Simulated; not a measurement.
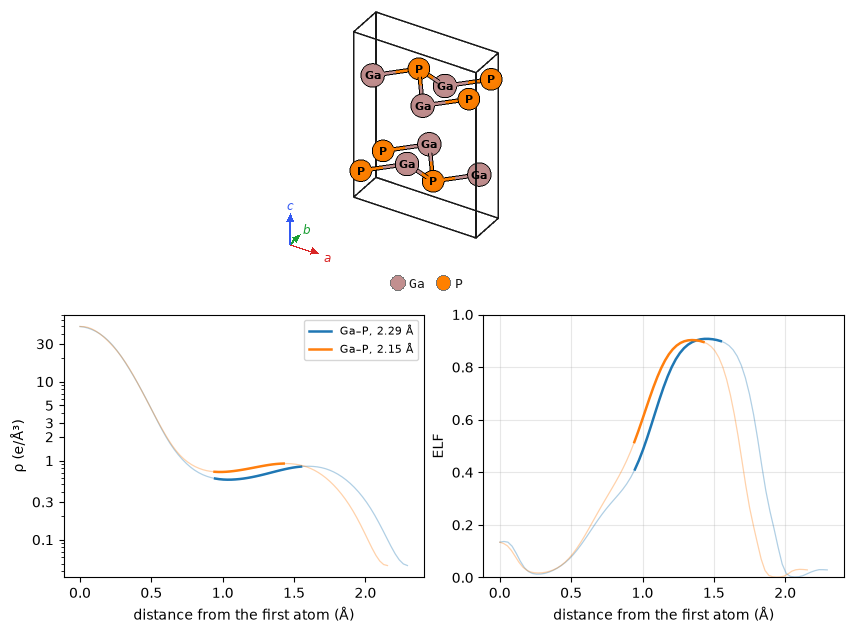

Figure 1: GaP. Valence pseudo-density and ELF along straight lines between neighbouring atoms. Thin, pale parts lie inside the atomic spheres. The structure is drawn too.

Space group C2/m; a structure from a database of computed crystals, not necessarily the ambient phase; changed on purpose from its base cell (strain +e along x and -e along y +0.0467, strain +e along z and -e/2 along x and y +0.1500); not relaxed (largest force 1.9 eV/Å); computed pressure about 7 GPa in this cell; PAW files of the earlier set (soft_1).

Level of theory: DFT LDA, scalar-relativistic, plane waves, PAW.

Core electrons are frozen (PAW), and the valence fields are smoothed inside the atomic spheres.

Input file:

```
crystal:
  lattice:
    - [1.8435736551, 0.9620785812, 7.2455646905]
    - [-1.8435736551, 0.9620785812, 7.2455646905]
    - [0.0, -1.9241571624, 7.2455646905]
  atoms:
    - { symbol: Ga, position: [0.4359784395, 0.4359784395, 0.4359784395] }
    - { symbol: Ga, position: [0.5640215605, 0.5640215605, 0.5640215605] }
    - { symbol: P, position: [0.0580350955, 0.0580350955, 0.0580350955] }
    - { symbol: P, position: [0.9419649045, 0.9419649045, 0.9419649045] }
basis:
  ecutwfc: 420
kpoints:
  mp_grid: { grid: [9, 9, 9] }
hamiltonian:
  xc: lda
  pseudopotentials: { kind: paw, paw: { folder: soft_1 } }
scf:
  occupations: { method: gaussian, width: 0.05 }
output:
  forces: true
  stress: true
  eigenvalues: true
  write_density: true
  write_potential: true
  elf: true
  volumetric_format: npy
```

Run with:

```sh
dft run input.yaml --threads 1 --pin off --max-ram 2048MiB --backend cpu --events-out ev --progress --plain --runs-dir out
```

Below, planes, directions and counts refer to the conventional cell (a = 5.77 Å, b = 3.69 Å, c = 7.50 Å, α = 90.00°, β = 104.87°, γ = 90.00°).

### Compare the contacts.

Ga–P (2.29 Å): ρ is about 0.59 e/Å³ halfway; the ELF peaks at about 0.90 in the valence shell of P, 0.8 Å from its nucleus, and is about 0.70 at the midpoint.
Ga–P (2.15 Å): ρ at the midpoint is about 0.74 e/Å³; the ELF peaks at about 0.90 in the valence shell of P, 0.8 Å from its nucleus, and is about 0.70 at the midpoint.

The LDA single point behind this (4 atoms in its input) took 24 s of wall time on one thread of Intel Xeon Platinum 8259CL (Skylake/Cascade Lake), with a peak memory of 0.53 GiB. The host was shared, so the time is rough. The program was a development build.
